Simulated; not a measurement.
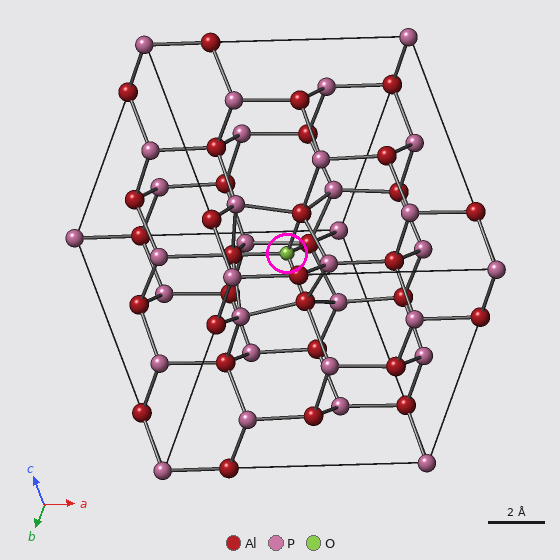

A ball-and-stick rendering, viewed from a general direction. One supercell is outlined, and atoms on its boundary appear in each equivalent place. The host is AlP, in a cell of 32 sites, and the cell carries a charge of -2. A ring marks the defect's site.

Where does the cell differ from the host, and how?

Answer. An interstitial oxygen atom. It is bonded to four Al in a tetrahedral arrangement at about 2.0 Å.

The atoms were relaxed in the host's cell with DFT PBE, scalar-relativistic, plane waves, PAW.

Cost: the PBE relaxation behind this (33 atoms in its input) took 23 s of wall time on 4 threads of Arm Neoverse V1, with a peak memory of 1 GiB. The machine was shared with other jobs. The program was a development build.
